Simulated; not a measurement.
# C: geometry relaxation (part 2 of 2)

Continued. System: C (Fmmm, 2 atoms in the cell). Method: DFT, PBE, plane waves, PAW, no spin polarisation; cutoff 420 eV, 14×14×14 k-mesh, Methfessel–Paxton smearing of 0.3 eV. The structure derives from an entry of the Crystallography Open Database. The settings are looser than a standard set-up, so the numbers are not reference values.

Geometry of the input (Å; fractional positions):
```
0.0000  2.1270  3.3480
1.2280  0.0000  3.3480
1.2280  2.1270  0.0000
C  0.1667  0.8333  0.1667
C  0.8333  0.1667  0.8333
```

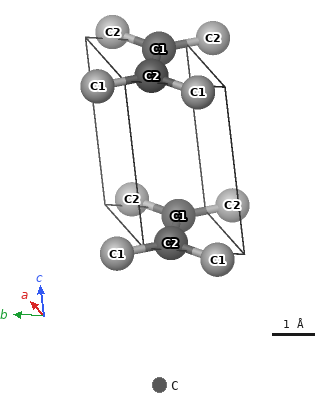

*The geometry at step 13 of the log (ball-and-stick view of the reduced cell, seen at an oblique angle; neighbours outside the cell are drawn fainter; atoms are numbered from 1 in the order of the input).*

**Output, continued**
```
relax step  26: F+E_penalty+E_count = -501.88832320 eV  Δ(F+E_penalty+E_count) = -4.820e-4 eV  max|allowed force component| = 1.274e-4 eV/Å  Δτ_max = 0.0000 Å  P = +0.033 GPa  Ω = 22.413 Å³  stress off target by 6.67e-2 GPa  SCF on the basis re-selected at this cell (its energy is not comparable with the rows above)  (4 SCF iters)
SCF 27 converged in 5 iterations: F = -501.887970 eV  dr2 = 5.88e-12
relax step  27: F+E_penalty+E_count = -501.88796975 eV  Δ(F+E_penalty+E_count) = +3.534e-4 eV  max|allowed force component| = 1.053e-4 eV/Å  Δτ_max = 0.0000 Å  P = +0.014 GPa  Ω = 22.539 Å³  energy of the carried Pulay correction = -3.859e-4 eV  (5 SCF iters, dr2 threshold 1.11e-8 eV, accepted)
SCF 28 converged in 5 iterations: F = -501.887854 eV  dr2 = 6.30e-13
relax step  28: F+E_penalty+E_count = -501.88785359 eV  Δ(F+E_penalty+E_count) = +1.162e-4 eV  max|allowed force component| = 3.636e-5 eV/Å  Δτ_max = 0.0000 Å  P = +0.000 GPa  Ω = 22.577 Å³  energy of the carried Pulay correction = -5.038e-4 eV  (5 SCF iters, accepted)
SCF 29 converged in 4 iterations: F = -501.888402 eV  dr2 = 2.45e-12
relax step  29: F+E_penalty+E_count = -501.88840178 eV  Δ(F+E_penalty+E_count) = -5.482e-4 eV  max|allowed force component| = 2.180e-5 eV/Å  Δτ_max = 0.0000 Å  P = +0.018 GPa  Ω = 22.577 Å³  stress off target by 5.09e-2 GPa  SCF on the basis re-selected at this cell (its energy is not comparable with the rows above)  (4 SCF iters)
SCF 30 converged in 5 iterations: F = -501.888053 eV  dr2 = 5.26e-12
relax step  30: F+E_penalty+E_count = -501.88805283 eV  Δ(F+E_penalty+E_count) = +3.490e-4 eV  max|allowed force component| = 1.193e-4 eV/Å  Δτ_max = 0.0000 Å  P = +0.000 GPa  Ω = 22.699 Å³  energy of the carried Pulay correction = -3.718e-4 eV  (5 SCF iters, dr2 threshold 6.48e-9 eV, accepted)
SCF 31 converged in 4 iterations: F = -501.887969 eV  dr2 = 1.31e-11
relax step  31: F+E_penalty+E_count = -501.88796909 eV  Δ(F+E_penalty+E_count) = +8.374e-5 eV  max|allowed force component| = 7.423e-5 eV/Å  Δτ_max = 0.0000 Å  P = -0.001 GPa  Ω = 22.726 Å³  energy of the carried Pulay correction = -4.564e-4 eV  (4 SCF iters, accepted)
iter 1 solved again at ethr=8.26e-8 eV; its pass at ethr=3.10e-3 eV (dr2=6.61e-6 eV) is discarded
SCF iter   1: F=—  HF=-501.888435 eV  |F-HF|=—  |Δ(HF+E_count)|=         —  Δρ=4.39e-5  dr2=6.14e-8  ethr=8.26e-8  ⟨swp⟩=3.2  Hψ=33051  notcnv=0
preconditioner: auto → none  [insulator: Δε(μ)=1.041 eV  Ē_g=17.850 eV  σ=0.300 eV  W_gap=1.03  n_scr=2 (ndim 8)  ℏωp=22.0 eV  f_vac=0.245  D(μ)=-0.01/eV (n_scr^D=0)  ε∞_Penn≈2.5]
SCF iter   2: F=—  HF=-501.888434 eV  |F-HF|=—  |Δ(HF+E_count)|=   6.92e-7  S|Δr|=    0.00e0  Δρ=2.18e-5  dr2=1.31e-8  ethr=7.67e-10  ⟨swp⟩=2.8  Hψ=5168  notcnv=0
SCF iter   3: F=—  HF=-501.888434 eV  |F-HF|=—  |Δ(HF+E_count)|=   1.03e-7  S|Δr|=    0.00e0  Δρ=1.87e-6  dr2=1.04e-10  ethr=1.63e-10  ⟨swp⟩=2.2  Hψ=5075  notcnv=0
SCF iter   4: F=-501.888434 eV  HF=-501.888434 eV  |F-HF|=2.79e-12  |Δ(HF+E_count)|=  8.29e-10  S|Δr|=    0.00e0  Δρ=1.61e-7  dr2=1.78e-12  ethr=1.00e-12  ⟨swp⟩=7.1  Hψ=15816  notcnv=0
SCF 32 converged in 4 iterations: F = -501.888434 eV  dr2 = 1.78e-12
relax step  32: F+E_penalty+E_count = -501.88843400 eV  Δ(F+E_penalty+E_count) = -4.649e-4 eV  max|allowed force component| = 3.849e-5 eV/Å  Δτ_max = 0.0000 Å  P = +0.006 GPa  Ω = 22.726 Å³  stress off target by 3.58e-2 GPa  SCF on the basis re-selected at this cell (its energy is not comparable with the rows above)  (4 SCF iters)
basis re-selected at this cell: Δ(F+E_penalty+E_count) = -4.649e-4 eV, ΔP = +0.008 GPa vs the last step (what re-selecting the basis moved, of the pressure what is left beyond the Pulay correction that the steps carried, after the strain that the cell walked since its last selection, with what the two solves' SCF thresholds leave and, on support functions, any second-order correction that the steps lacked; it is no measure of the basis error at this ecutwfc). This SCF's stress stands 3.58e-2 GPa from its target on what of the cell is left free (relax.cell.stress_tol is 5.00e-2 GPa) and its largest allowed force component is 3.85e-5 eV/Å (relax.f_tol is 5.00e-3 eV/Å): within both
SCF converged after 4 iterations
Stability not checked: this state was not tested for a lower state beside it, because cold or Methfessel-Paxton smearing, or corrected tetrahedra, fill the levels in a way that the test cannot read (fill_not_monotonic; see scf.lower_state_search)
Free energy (F): -501.888434 eV
Harris-Foulkes:  -501.888434 eV  (|F-HF|=2.79e-12)
Internal energy: -501.889075 eV  (E = F + TS)
E sigma→0 (E₀):  -501.888594 eV
Entropy (-TS):   0.000641 eV (0.321 meV/atom)
Fermi energy:    4.492901 eV
Step filling:    the computed levels leave a gap of 1.0415 eV = 3.5 smearing widths at the electron count; against every level under it full and every level over it empty, smearing changes F+E_penalty+E_count by +0.077 meV and its σ→0 estimate by -0.083 meV
--- Per-component energies (eV) ---
  E_band       = -37.164323
  E_kinetic    = 181.603504
  E_local      = -460.824452  (includes V_loc(G=0)·N_el)
  E_nonlocal   = 54.568666
  E_hartree    = 159.911773
  E_xc         = -95.921472
  E_vxc        = -118.741561  (∫ρ·V_xc dr)
  E_paw        = -198.677224  (= ΣΔE_a)
  E_vpaw       = -13.594038  (= ΣTr[D̂ρ^β])
  E_aug_tail   = 0.000015  (compensation charges beyond the density's cutoff)
  E_ewald      = -142.549887
  E_smearing   = 0.000641  (= −TS)
  E_closure    = 0.000000  (closes the sum)
  Σ components = -501.888434   (vs F -501.888434, Δ=0.00e0)
--- Forces (eV/Å), atoms counted from 1 ---
  atom   1  C      0.00000000    -0.00003849     0.00000000
  atom   2  C      0.00000000     0.00003849     0.00000000
  max |Σ_I F_I| component: 0.00e0 eV/Å
--- Stress (GPa, compression-positive) ---
       -0.008437       0.000000       0.000000
        0.000000      -0.008608       0.000000
        0.000000       0.000000       0.035781
  P = ⅓ Tr σ = 0.0062 GPa (0.062 kbar)
--- Band table (eV; the first three rows and the last of 428) ---
  k-point 0: bands = ["-15.0311", "-2.8872", "1.4551", "1.4552", "7.5530", "12.8224", "12.8294", "15.9002"]
  k-point 1: bands = ["-14.9102", "-2.7508", "0.9699", "1.2015", "7.7373", "12.8827", "13.3373", "15.4792"]
  k-point 2: bands = ["-14.5485", "-2.3434", "-0.2982", "0.5730", "8.2888", "12.8839", "14.3221", "14.7367"]
  k-point 427: bands = ["-14.9993", "-3.3329", "1.4533", "1.4557", "10.7506", "12.8207", "12.8242", "14.6641"]
--- Relaxed structure (23 steps of the walk, 23 accepted, 9 SCFs on fresh bases) ---
  F+E_penalty+E_count = -501.88843400 eV   max|allowed force component| = 3.849e-5 eV/Å   (the final SCF, on the basis selected at the relaxed cell)
  cell:  # Å, volume = 22.7263 Å³
    - [0.0, 2.136032265776042, 4.3136635096846945]
    - [1.2332316039779363, 0.0, 4.3136635096846945]
    - [1.2332316039779363, 2.136032265776042, 0.0]
  atoms:
    - { symbol: C, position: [0.16667184164200827, 0.8333281583579917, 0.16667184164200838] }
    - { symbol: C, position: [0.8333281583579917, 0.16667184164200827, 0.8333281583579917] }
```

**Trajectory as extended XYZ (Å, eV, eV/Å), 32 frames, from step=1 to step=32**
```
2
Lattice="0.0000 2.1270 3.3480 1.2280 0.0000 3.3480 1.2280 2.1270 0.0000" Properties=species:S:1:pos:R:3:forces:R:3 step=1 energy=-501.85135 pressure_GPa=4.60
C     1.2280    0.7090    3.3480    0.0000   0.0337   0.0000
C     1.2280    3.5450    3.3480    0.0000  -0.0337   0.0000
2
Lattice="0.0000 2.1324 3.5112 1.2313 0.0000 3.5112 1.2313 2.1324 0.0000" Properties=species:S:1:pos:R:3:forces:R:3 step=2 energy=-501.86416 pressure_GPa=1.49
C     1.2313    0.7110    3.5112    0.0000   0.0096   0.0000
C     1.2313    3.5538    3.5112    0.0000  -0.0096   0.0000
2
Lattice="0.0000 2.1353 3.6056 1.2327 0.0000 3.6056 1.2327 2.1353 0.0000" Properties=species:S:1:pos:R:3:forces:R:3 step=3 energy=-501.86511 pressure_GPa=0.01
C     1.2327    0.7120    3.6056    0.0000  -0.0026   0.0000
C     1.2327    3.5586    3.6056    0.0000   0.0026   0.0000
2
Lattice="0.0000 2.1352 3.6174 1.2327 0.0000 3.6174 1.2327 2.1352 0.0000" Properties=species:S:1:pos:R:3:forces:R:3 step=4 energy=-501.86496 pressure_GPa=-0.02
C     1.2327    0.7119    3.6174    0.0000  -0.0019   0.0000
C     1.2327    3.5584    3.6174    0.0000   0.0019   0.0000
2
Lattice="0.0000 2.1352 3.6174 1.2327 0.0000 3.6174 1.2327 2.1352 0.0000" Properties=species:S:1:pos:R:3:forces:R:3 step=5 energy=-501.87640 pressure_GPa=0.71
C     1.2327    0.7119    3.6174    0.0000  -0.0022   0.0000
C     1.2327    3.5584    3.6174    0.0000   0.0022   0.0000
2
Lattice="0.0000 2.1354 3.7340 1.2329 0.0000 3.7340 1.2329 2.1354 0.0000" Properties=species:S:1:pos:R:3:forces:R:3 step=6 energy=-501.87859 pressure_GPa=0.41
C     1.2329    0.7119    3.7340    0.0000   0.0012   0.0000
C     1.2329    3.5589    3.7340    0.0000  -0.0012   0.0000
2
Lattice="0.0000 2.1359 3.8447 1.2332 0.0000 3.8447 1.2332 2.1359 0.0000" Properties=species:S:1:pos:R:3:forces:R:3 step=7 energy=-501.87720 pressure_GPa=0.02
C     1.2332    0.7120    3.8447    0.0000   0.0070   0.0000
C     1.2332    3.5599    3.8447    0.0000  -0.0070   0.0000
2
Lattice="0.0000 2.1360 3.8497 1.2332 0.0000 3.8497 1.2332 2.1360 0.0000" Properties=species:S:1:pos:R:3:forces:R:3 step=8 energy=-501.87707 pressure_GPa=-0.00
C     1.2332    0.7121    3.8497    0.0000   0.0032   0.0000
C     1.2332    3.5600    3.8497    0.0000  -0.0032   0.0000
2
Lattice="0.0000 2.1360 3.8497 1.2332 0.0000 3.8497 1.2332 2.1360 0.0000" Properties=species:S:1:pos:R:3:forces:R:3 step=9 energy=-501.88456 pressure_GPa=0.16
C     1.2332    0.7121    3.8497    0.0000   0.0034   0.0000
C     1.2332    3.5600    3.8497    0.0000  -0.0034   0.0000
2
Lattice="0.0000 2.1360 3.9436 1.2332 0.0000 3.9436 1.2332 2.1360 0.0000" Properties=species:S:1:pos:R:3:forces:R:3 step=10 energy=-501.88416 pressure_GPa=0.07
C     1.2332    0.7123    3.9436    0.0000  -0.0257   0.0000
C     1.2332    3.5598    3.9436    0.0000   0.0257   0.0000
2
Lattice="0.0000 2.1360 4.0065 1.2332 0.0000 4.0065 1.2332 2.1360 0.0000" Properties=species:S:1:pos:R:3:forces:R:3 step=11 energy=-501.88310 pressure_GPa=-0.00
C     1.2332    0.7122    4.0065    0.0000  -0.0175   0.0000
C     1.2332    3.5598    4.0065    0.0000   0.0175   0.0000
2
Lattice="0.0000 2.1360 4.0057 1.2332 0.0000 4.0057 1.2332 2.1360 0.0000" Properties=species:S:1:pos:R:3:forces:R:3 step=12 energy=-501.88312 pressure_GPa=-0.00
C     1.2332    0.7121    4.0057    0.0000   0.0001   0.0000
C     1.2332    3.5600    4.0057    0.0000  -0.0001   0.0000
2
Lattice="0.0000 2.1360 4.0057 1.2332 0.0000 4.0057 1.2332 2.1360 0.0000" Properties=species:S:1:pos:R:3:forces:R:3 step=13 energy=-501.88689 pressure_GPa=0.08
C     1.2332    0.7121    4.0057    0.0000   0.0001   0.0000
C     1.2332    3.5600    4.0057    0.0000  -0.0001   0.0000
2
Lattice="0.0000 2.1360 4.0586 1.2332 0.0000 4.0586 1.2332 2.1360 0.0000" Properties=species:S:1:pos:R:3:forces:R:3 step=14 energy=-501.88639 pressure_GPa=0.06
C     1.2332    0.7120    4.0586    0.0000   0.0001   0.0000
C     1.2332    3.5599    4.0586    0.0000  -0.0001   0.0000
2
Lattice="0.0000 2.1361 4.1130 1.2333 0.0000 4.1130 1.2333 2.1361 0.0000" Properties=species:S:1:pos:R:3:forces:R:3 step=15 energy=-501.88549 pressure_GPa=-0.03
C     1.2333    0.7121    4.1130    0.0000   0.0002   0.0000
C     1.2333    3.5602    4.1130    0.0000  -0.0002   0.0000
2
Lattice="0.0000 2.1361 4.1130 1.2333 0.0000 4.1130 1.2333 2.1361 0.0000" Properties=species:S:1:pos:R:3:forces:R:3 step=16 energy=-501.88778 pressure_GPa=0.01
C     1.2333    0.7121    4.1130    0.0000   0.0001   0.0000
C     1.2333    3.5602    4.1130    0.0000  -0.0001   0.0000
2
Lattice="0.0000 2.1359 4.1474 1.2331 0.0000 4.1474 1.2331 2.1359 0.0000" Properties=species:S:1:pos:R:3:forces:R:3 step=17 energy=-501.88737 pressure_GPa=0.07
C     1.2331    0.7120    4.1474    0.0000   0.0002   0.0000
C     1.2331    3.5598    4.1474    0.0000  -0.0002   0.0000
2
Lattice="0.0000 2.1363 4.1902 1.2334 0.0000 4.1902 1.2334 2.1363 0.0000" Properties=species:S:1:pos:R:3:forces:R:3 step=18 energy=-501.88664 pressure_GPa=-0.10
C     1.2334    0.7121    4.1902    0.0000   0.0001   0.0000
C     1.2334    3.5605    4.1902    0.0000  -0.0001   0.0000
2
Lattice="0.0000 2.1359 4.1878 1.2331 0.0000 4.1878 1.2331 2.1359 0.0000" Properties=species:S:1:pos:R:3:forces:R:3 step=19 energy=-501.88672 pressure_GPa=0.05
C     1.2331    0.7120    4.1878    0.0000   0.0001   0.0000
C     1.2331    3.5598    4.1878    0.0000  -0.0001   0.0000
2
Lattice="0.0000 2.1360 4.1868 1.2332 0.0000 4.1868 1.2332 2.1360 0.0000" Properties=species:S:1:pos:R:3:forces:R:3 step=20 energy=-501.88673 pressure_GPa=-0.00
C     1.2332    0.7120    4.1868    0.0000   0.0000   0.0000
C     1.2332    3.5600    4.1868    0.0000   0.0000   0.0000
2
Lattice="0.0000 2.1360 4.1868 1.2332 0.0000 4.1868 1.2332 2.1360 0.0000" Properties=species:S:1:pos:R:3:forces:R:3 step=21 energy=-501.88814 pressure_GPa=0.03
C     1.2332    0.7120    4.1868    0.0000   0.0000   0.0000
C     1.2332    3.5600    4.1868    0.0000   0.0000   0.0000
2
Lattice="0.0000 2.1360 4.2329 1.2332 0.0000 4.2329 1.2332 2.1360 0.0000" Properties=species:S:1:pos:R:3:forces:R:3 step=22 energy=-501.88747 pressure_GPa=-0.02
C     1.2332    0.7120    4.2329    0.0000   0.0001   0.0000
C     1.2332    3.5600    4.2329    0.0000  -0.0001   0.0000
2
Lattice="0.0000 2.1360 4.2260 1.2332 0.0000 4.2260 1.2332 2.1360 0.0000" Properties=species:S:1:pos:R:3:forces:R:3 step=23 energy=-501.88759 pressure_GPa=0.00
C     1.2332    0.7120    4.2260    0.0000   0.0000   0.0000
C     1.2332    3.5599    4.2260    0.0000   0.0000   0.0000
2
Lattice="0.0000 2.1360 4.2260 1.2332 0.0000 4.2260 1.2332 2.1360 0.0000" Properties=species:S:1:pos:R:3:forces:R:3 step=24 energy=-501.88825 pressure_GPa=0.04
C     1.2332    0.7120    4.2260    0.0000   0.0000   0.0000
C     1.2332    3.5599    4.2260    0.0000   0.0000   0.0000
2
Lattice="0.0000 2.1360 4.2545 1.2332 0.0000 4.2545 1.2332 2.1360 0.0000" Properties=species:S:1:pos:R:3:forces:R:3 step=25 energy=-501.88784 pressure_GPa=0.00
C     1.2332    0.7120    4.2545    0.0000   0.0001   0.0000
C     1.2332    3.5599    4.2545    0.0000  -0.0001   0.0000
2
Lattice="0.0000 2.1360 4.2545 1.2332 0.0000 4.2545 1.2332 2.1360 0.0000" Properties=species:S:1:pos:R:3:forces:R:3 step=26 energy=-501.88832 pressure_GPa=0.03
C     1.2332    0.7120    4.2545    0.0000   0.0001   0.0000
C     1.2332    3.5599    4.2545    0.0000  -0.0001   0.0000
2
Lattice="0.0000 2.1360 4.2784 1.2332 0.0000 4.2784 1.2332 2.1360 0.0000" Properties=species:S:1:pos:R:3:forces:R:3 step=27 energy=-501.88797 pressure_GPa=0.01
C     1.2332    0.7120    4.2784    0.0000   0.0001   0.0000
C     1.2332    3.5599    4.2784    0.0000  -0.0001   0.0000
2
Lattice="0.0000 2.1360 4.2855 1.2332 0.0000 4.2855 1.2332 2.1360 0.0000" Properties=species:S:1:pos:R:3:forces:R:3 step=28 energy=-501.88785 pressure_GPa=0.00
C     1.2332    0.7120    4.2855    0.0000   0.0000   0.0000
C     1.2332    3.5600    4.2855    0.0000   0.0000   0.0000
2
Lattice="0.0000 2.1360 4.2855 1.2332 0.0000 4.2855 1.2332 2.1360 0.0000" Properties=species:S:1:pos:R:3:forces:R:3 step=29 energy=-501.88840 pressure_GPa=0.02
C     1.2332    0.7120    4.2855    0.0000   0.0000   0.0000
C     1.2332    3.5600    4.2855    0.0000   0.0000   0.0000
2
Lattice="0.0000 2.1360 4.3085 1.2332 0.0000 4.3085 1.2332 2.1360 0.0000" Properties=species:S:1:pos:R:3:forces:R:3 step=30 energy=-501.88805 pressure_GPa=0.00
C     1.2332    0.7120    4.3085    0.0000  -0.0001   0.0000
C     1.2332    3.5600    4.3085    0.0000   0.0001   0.0000
2
Lattice="0.0000 2.1360 4.3137 1.2332 0.0000 4.3137 1.2332 2.1360 0.0000" Properties=species:S:1:pos:R:3:forces:R:3 step=31 energy=-501.88797 pressure_GPa=-0.00
C     1.2332    0.7120    4.3137    0.0000  -0.0001   0.0000
C     1.2332    3.5600    4.3137    0.0000   0.0001   0.0000
2
Lattice="0.0000 2.1360 4.3137 1.2332 0.0000 4.3137 1.2332 2.1360 0.0000" Properties=species:S:1:pos:R:3:forces:R:3 step=32 energy=-501.88843 pressure_GPa=0.01
C     1.2332    0.7120    4.3137    0.0000   0.0000   0.0000
C     1.2332    3.5600    4.3137    0.0000   0.0000   0.0000
```

**Key numbers**

```tsv
quantity	value
outcome	converged
space group (tolerance 0.01 Å)	Fmmm (69)
electrons treated	8
free energy	−501.8884 eV
Fermi energy	4.493 eV
gap on the k-point mesh	1.04 eV
pressure	0.01 GPa
final volume	22.73 Å³
largest force (length of the vector) at the end	under 0.001 eV/Å
final cell	a = 4.814 Å, b = 4.486 Å, c = 2.466 Å, α = 82.10°, β = 67.40°, γ = 30.50°
hardware	2 threads of AMD EPYC (Zen 5), 32 GiB of memory available, shared host
wall time	41 s (CPU time 80 s)
peak memory	0.45 GiB
```

**Remarks**

Settings noted for this run: scf.occupations.method set to methfessel_paxton (from gaussian); scf.occupations.width set to 0.3 (from 0.02). These settings are looser than, or depart from, a standard set-up, so the numbers are not reference values for this system. The mesh needn't hold the band edges, so the true gap of this method can differ.
